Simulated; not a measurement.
# Band-structure calculation of WS2 (part 2 of 2)

Continued. System: WS2 (P-3m1, 12 atoms in the cell). Method: DFT r2SCAN, scalar-relativistic, plane waves, PAW, no spin polarisation; cutoff 500 eV, 12×12×1 k-mesh, Gaussian smearing of 0.02 eV. The structure derives from a Materials Project entry.

Geometry of the input (Å; fractional positions):
```
3.1817  0.0000  0.0000
-1.5908  2.7554  0.0000
0.0000  0.0000  35.3122
W  0.6667  0.3333  0.4075
W  0.6667  0.3333  0.7775
W  0.3333  0.6667  0.2225
W  0.3333  0.6667  0.5925
S  0.6667  0.3333  0.1783
S  0.6667  0.3333  0.5483
S  0.3333  0.6667  0.3634
S  0.3333  0.6667  0.7333
S  0.6667  0.3333  0.2667
S  0.6667  0.3333  0.6366
S  0.3333  0.6667  0.4517
S  0.3333  0.6667  0.8217
```

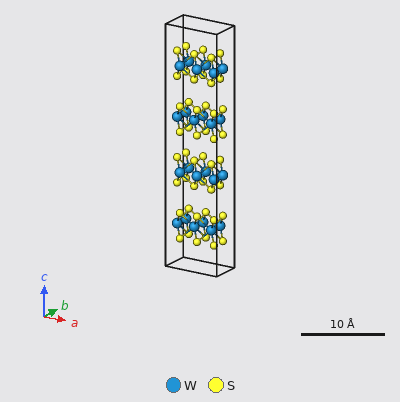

Figure 1. The structure (ball-and-stick view of the 3 × 2 repeat of the cell, with the vacuum cut short, seen slightly off an axis). An atom can appear more than once, as a periodic image.

## The program's output, continued
```
SCF iter   1: F=—  HF=-48846.292082 eV  |F-HF|=—  |Δ(HF+E_count)|=         —  Δρ=6.79e-3  dr2=1.38e-1  dr2_τ=3.35e-1  ethr=1.77e-3  ⟨swp⟩=8.2  Hψ=8398  notcnv=0  defer=141
preconditioner: auto → Resta (q_TF=auto, 2.275 Å⁻¹)  ε∞=3.4  [insulator: Δε(μ)=1.324 eV  Ē_g=11.474 eV  σ=0.020 eV  W_gap=1.00  n_scr=24 (ndim 8)  ℏωp=17.9 eV  f_vac=0.284  D(μ)=0.00/eV (n_scr^D=0)  ε∞_Penn≈3.4  vacuum switching on, ρ_ref=9.5e-3 e/Å³]
SCF iter   2: F=—  HF=-48846.561178 eV  |F-HF|=—  |Δ(HF+E_count)|=   2.69e-1  Δρ=4.06e-3  dr2=5.75e-2  dr2_τ=7.23e-3  ethr=1.33e-4  ⟨swp⟩=2.8  Hψ=2718  notcnv=0  defer=437
SCF iter   3: F=—  HF=-48846.562904 eV  |F-HF|=—  |Δ(HF+E_count)|=   1.73e-3  Δρ=2.64e-3  dr2=8.34e-3  dr2_τ=9.49e-4  ethr=5.53e-5  ⟨swp⟩=2.4  Hψ=1722  notcnv=0  defer=437
SCF iter   4: F=—  HF=-48846.573818 eV  |F-HF|=—  |Δ(HF+E_count)|=   1.09e-2  Δρ=5.45e-4  dr2=7.15e-3  dr2_τ=1.87e-4  ethr=8.02e-6  ⟨swp⟩=3.4  Hψ=2456  notcnv=0  defer=437
SCF iter   5: F=—  HF=-48846.573033 eV  |F-HF|=—  |Δ(HF+E_count)|=   7.85e-4  Δρ=1.41e-4  dr2=1.37e-4  dr2_τ=1.31e-5  ethr=6.88e-6  ⟨swp⟩=2.1  Hψ=1640  notcnv=0  defer=432
SCF iter   6: F=—  HF=-48846.573102 eV  |F-HF|=—  |Δ(HF+E_count)|=   6.89e-5  Δρ=5.65e-5  dr2=9.65e-6  dr2_τ=7.05e-7  ethr=1.32e-7  ⟨swp⟩=2.8  Hψ=1957  notcnv=0  defer=432
SCF iter   7: F=—  HF=-48846.573228 eV  |F-HF|=—  |Δ(HF+E_count)|=   1.26e-4  Δρ=2.28e-5  dr2=1.05e-5  dr2_τ=1.85e-7  ethr=9.28e-9  ⟨swp⟩=2.4  Hψ=2275  notcnv=0  defer=432
SCF iter   8: F=—  HF=-48846.573228 eV  |F-HF|=—  |Δ(HF+E_count)|=   7.44e-7  Δρ=1.02e-5  dr2=9.61e-7  dr2_τ=3.53e-8  ethr=9.28e-9  ⟨swp⟩=2.0  Hψ=1564  notcnv=0  defer=432
SCF iter   9: F=-48846.573229 eV  HF=-48846.573229 eV  |F-HF|=4.23e-8  |Δ(HF+E_count)|=   3.16e-7  Δρ=3.70e-6  dr2=7.43e-8  dr2_τ=2.35e-9  ethr=9.62e-11  ⟨swp⟩=21.6  Hψ=15982  notcnv=0
SCF 1 converged in 9 iterations: F = -48846.573229 eV  dr2 = 7.43e-8
  greatest PAW one-centre occupation: 0.999 electrons in one spin orbital (limit 2), on the W atom at site 3 (counted from 0), in its partial waves of l = 0
NSCF: frozen V_eff on 93 k-points
NSCF: frozen V_eff on 74 k-points
WARN: The output density's exchange-correlation potential varies sharply where the density is thin. Do not read a vacuum level from v_tot or v_xc, or from such a field of the output density. On a cell that repeats whose density bears no net charge and no dipole along the vacuum's axis use v_es (v_loc + v_h of the components); under efield.dipole_correction with no amplitude use v_es + v_field, which holds any external_charges[].barrier, or the levels of the report's work_function block, which leave it out; under a non-zero efield.amplitude the vacuum is tilted and has no level; on a cell that repeats and bears such a dipole with no correction it is tilted too, and efield.dipole_correction with no amplitude gives each side of its ramp a level where efield: is served; in a cell that repeats whose density bears a net charge (total_charge, or a fill off its count) it is curved and has none; of a slab under crystal.periodic whose density bears no net charge use v_es, which has a level on each side, short of where the two are joined; of another it falls or rises all the way out and has none; of a slab beside external_charges read slab_vacuum_level instead, which it has where they leave it neutral. The grid or the basis barely resolves most such structure, and the values can differ between equally converged runs; as a rule a tighter scf.convergence.dr2_threshold does not remove it. Where the density itself ripples (under the LDA too) a higher basis.ecutwfc lessens it. The files hold the spikes' plane waves up to the density's cutoff. Files: v_tot_of_output_density and the like, and their columns of v_z.tsv (output.write_potential); v_xc_of_output_density and the like, and their columns of v_comp_z.tsv (output.write_potential_components). Measured: with its Gaussian average of σ = 0.25 Å subtracted twice, the exchange-correlation potential is over 0.1 eV at 1753 of the grid points where the equally averaged density (valence and model cores) is under 1e-3 e/Å³, and 0.823 eV at the most among them, at an averaged density of 3.5e-8 e/Å³. The input density's (outcome.potential() and, of a run that writes arrays, v_tot and v_xc) is over 0.1 eV, so measured, at 658 points of its own thin density, 0.304 eV at the most. See output.write_potential in the manual, Limitations
SCF converged after 9 iterations
Free energy (F): -48846.573229 eV
Harris-Foulkes:  -48846.573229 eV  (|F-HF|=4.23e-8)
Internal energy: -48846.573229 eV  (E = F + TS)
E sigma→0 (E₀):  -48846.573229 eV
Fermi energy:    6.848920 eV
--- Per-component energies (eV) ---
  E_band       = -1373.360425
  E_kinetic    = 2665.177030
  E_local      = -57503.719155  (includes V_loc(G=0)·N_el)
  E_nonlocal   = 230.899480
  E_hartree    = 27759.259608
  E_xc         = -1732.650912
  E_vxc        = -1799.362485  (∫ρ·V_xc dr)
  E_paw        = -39248.723533  (= ΣΔE_a)
  E_vpaw       = -574.287181  (= ΣTr[D̂ρ^β])
  E_aug_tail   = -0.000189  (compensation charges beyond the density's cutoff)
  E_vtau       = 89.405308  (kinetic-family band-sum trace: ∫τ·v_τ [+ j·A + Jᵃ·Aᵃ] dr)
  E_ewald      = 18986.414371
  E_core_change = -3.229929  (= ΣΔE_core)
  E_smearing   = -0.000000  (= −TS)
  E_closure    = 0.000000  (closes the sum)
  Σ components = -48846.573229   (vs F -48846.573229, Δ=0.00e0)
--- Forces (eV/Å), atoms counted from 1 ---
  atom   1  W      0.00000000    -0.00000000    -0.00022525
  atom   2  W     -0.00000000    -0.00000000     0.00153769
  atom   3  W      0.00000000     0.00000000    -0.00153769
  atom   4  W      0.00000000     0.00000000     0.00022525
  atom   5  S      0.00000000    -0.00000000     0.00315322
  atom   6  S     -0.00000000    -0.00000000     0.00028366
  atom   7  S      0.00000000     0.00000000    -0.00024605
  atom   8  S      0.00000000     0.00000000     0.00171007
  atom   9  S      0.00000000    -0.00000000    -0.00171007
  atom  10  S      0.00000000    -0.00000000     0.00024605
  atom  11  S     -0.00000000     0.00000000    -0.00028366
  atom  12  S      0.00000000     0.00000000    -0.00315322
  max |Σ_I F_I| component: 9.25e-18 eV/Å
--- Stress (GPa, compression-positive) ---
       -0.013977      -0.000000      -0.000000
        0.000000      -0.013977      -0.000000
       -0.000000      -0.000000      -0.005525
  P = ⅓ Tr σ = -0.0112 GPa (-0.112 kbar)
--- Band table (eV; the first three rows and the last of 19) ---
  k-point 0: bands = ["-70.2228", "-70.2228", "-70.2219", "-70.2219", "-33.8574", "-33.8574", "-33.8563", "-33.8563", "-33.7018", "-33.7018", "-33.7018", "-33.7018", "-33.7010", "-33.7010", "-33.7010", "-33.7010", "-9.8798", "-9.8532", "-9.8212", "-9.7958", "-8.1746", "-8.1200", "-8.0565", "-8.0073", "-1.2219", "-1.0702", "-0.8764", "-0.7120", "2.5965", "2.5965", "2.5986", "2.5986", "2.6007", "2.6007", "2.6017", "2.6017", "2.8524", "3.1976", "3.6567", "3.8773", "3.8773", "3.8835", "3.8835", "3.8903", "3.8903", "3.8951", "3.8951", "4.0998", "5.3866", "5.6641", "5.9441", "6.1312", "8.7385", "8.7385", "8.7399", "8.7399", "8.7439", "8.7439", "8.7451", "8.7451", "8.8657", "8.8657", "8.8895", "8.8895", "8.9148", "8.9148", "8.9330", "8.9330", "11.3034", "11.3949", "11.4580", "11.5751", "11.6541", "12.0068", "13.2209", "14.4534", "14.6235", "14.9022", "14.9106", "14.9467", "15.0120", "15.2303"]
  k-point 1: bands = ["-70.2215", "-70.2215", "-70.2207", "-70.2207", "-33.8529", "-33.8529", "-33.8518", "-33.8518", "-33.7264", "-33.7264", "-33.7256", "-33.7256", "-33.7075", "-33.7075", "-33.7067", "-33.7067", "-9.7605", "-9.7340", "-9.7020", "-9.6766", "-8.1296", "-8.0767", "-8.0152", "-7.9677", "-1.0809", "-0.9302", "-0.7366", "-0.5716", "2.2947", "2.2979", "2.3012", "2.3032", "2.5911", "2.7107", "2.7135", "2.7163", "2.7180", "2.8513", "3.1250", "3.2924", "3.6920", "3.6988", "3.7064", "3.7117", "3.9749", "4.0431", "4.2012", "4.4460", "5.3636", "5.5995", "5.8254", "5.9691", "8.6053", "8.6258", "8.6441", "8.6622", "8.6624", "8.6997", "8.7127", "8.7345", "8.7514", "8.7758", "8.8055", "8.8292", "8.9544", "8.9639", "8.9712", "8.9744", "11.5523", "11.8170", "11.9661", "12.0927", "12.1018", "12.2839", "13.3731", "14.5803", "14.7341", "15.0435", "15.0938", "15.3676", "15.4582", "15.6220"]
  k-point 2: bands = ["-70.2181", "-70.2181", "-70.2172", "-70.2172", "-33.8405", "-33.8405", "-33.8394", "-33.8394", "-33.7929", "-33.7929", "-33.7921", "-33.7921", "-33.7230", "-33.7230", "-33.7222", "-33.7222", "-9.4209", "-9.3947", "-9.3631", "-9.3379", "-8.0020", "-7.9538", "-7.8983", "-7.8556", "-0.6992", "-0.5532", "-0.3633", "-0.1990", "1.5894", "1.5965", "1.6054", "1.6129", "2.0550", "2.2342", "2.4113", "2.5240", "3.0250", "3.0297", "3.0350", "3.0386", "3.2581", "3.2662", "3.2751", "3.2813", "3.9445", "4.0602", "4.2534", "4.4722", "5.1936", "5.3115", "5.4131", "5.4700", "8.0776", "8.1912", "8.3489", "8.5073", "8.5129", "8.5417", "8.5759", "8.6023", "8.6607", "8.7481", "8.8124", "8.8502", "9.4485", "9.4678", "9.4880", "9.5018", "11.9899", "12.3652", "13.0187", "13.1852", "13.1903", "13.3758", "13.8631", "14.8651", "14.9062", "15.0213", "15.2448", "15.5139", "15.5715", "15.8131"]
  k-point 18: bands = ["-70.2016", "-70.2016", "-70.2007", "-70.2007", "-33.9685", "-33.9685", "-33.9677", "-33.9677", "-33.9328", "-33.9328", "-33.9320", "-33.9320", "-33.7809", "-33.7809", "-33.7798", "-33.7798", "-7.3163", "-7.3163", "-7.3131", "-7.3131", "-7.1850", "-7.1850", "-7.1816", "-7.1816", "-0.3858", "-0.3658", "-0.3420", "-0.3236", "0.0532", "0.0532", "0.0616", "0.0616", "0.9255", "0.9581", "0.9949", "1.0224", "1.5330", "1.5330", "1.5693", "1.5693", "2.2260", "2.2260", "2.2796", "2.2796", "3.1608", "3.1608", "3.1884", "3.1884", "5.5973", "5.6245", "5.6572", "5.6827", "7.5670", "7.5670", "7.5682", "7.5682", "8.9235", "9.1123", "9.3532", "9.5562", "9.9139", "9.9139", "9.9459", "9.9459", "11.4783", "11.4783", "11.5351", "11.5351", "12.5154", "12.8626", "12.8626", "12.8677", "12.9422", "12.9422", "13.2954", "13.6523", "15.4296", "15.4296", "15.6585", "15.6585", "16.9260", "16.9260"]
--- Löwdin populations: 12 sites ---
  site symbol       q [e]
     0      W     13.4990
     1      W     13.4983
     2      W     13.4983
     3      W     13.4990
     4      S      6.1292
     5      S      6.1311
     6      S      6.1311
     7      S      6.1317
     8      S      6.1317
     9      S      6.1311
    10      S      6.1311
    11      S      6.1292
  spilling = 0.009224 (of n_electrons = 104.000000)
```

## File populations.tsv
```
# site	symbol	l	j	q
# orbitals = lowdin
# n_electrons = 104.000000
# spilling = 0.009224
0	W	0_5S	-	1.978040
0	W	0_6S	-	0.594245
0	W	1_5P	-	5.995663
0	W	2_5D	-	4.931060
1	W	0_5S	-	1.978043
1	W	0_6S	-	0.593911
1	W	1_5P	-	5.995678
1	W	2_5D	-	4.930675
2	W	0_5S	-	1.978043
2	W	0_6S	-	0.593911
2	W	1_5P	-	5.995678
2	W	2_5D	-	4.930675
3	W	0_5S	-	1.978040
3	W	0_6S	-	0.594245
3	W	1_5P	-	5.995663
3	W	2_5D	-	4.931060
4	S	0_3S	-	1.775527
4	S	1_3P	-	4.353672
5	S	0_3S	-	1.776255
5	S	1_3P	-	4.354836
6	S	0_3S	-	1.776248
6	S	1_3P	-	4.354805
7	S	0_3S	-	1.776255
7	S	1_3P	-	4.355413
8	S	0_3S	-	1.776255
8	S	1_3P	-	4.355413
9	S	0_3S	-	1.776248
9	S	1_3P	-	4.354805
10	S	0_3S	-	1.776255
10	S	1_3P	-	4.354836
11	S	0_3S	-	1.775527
11	S	1_3P	-	4.353672
```

## Key numbers

```json
{"quantity": "outcome", "value": "converged"}
{"quantity": "space group (tolerance 0.01 Å)", "value": "P-3m1 (164)"}
{"quantity": "electrons treated", "value": "104"}
{"quantity": "free energy", "value": "−48846.5732 eV"}
{"quantity": "Fermi energy", "value": "6.849 eV"}
{"quantity": "gap on the k-point mesh", "value": "1.44 eV"}
{"quantity": "gap on the band path", "value": "1.44 eV"}
{"quantity": "pressure", "value": "−0.01 GPa"}
{"quantity": "largest force (length of the vector)", "value": "0.003 eV/Å"}
{"quantity": "hardware", "value": "2 threads of AMD EPYC (Zen 3), 189 GiB of memory available, shared host"}
{"quantity": "wall time", "value": "6.9 min (CPU time 14 min)"}
{"quantity": "peak memory", "value": "2.2 GiB"}
```

## Notes

The program warns: the exchange-correlation potential is rough where the density is thin. Spin–orbit coupling is left out, which matters for W.
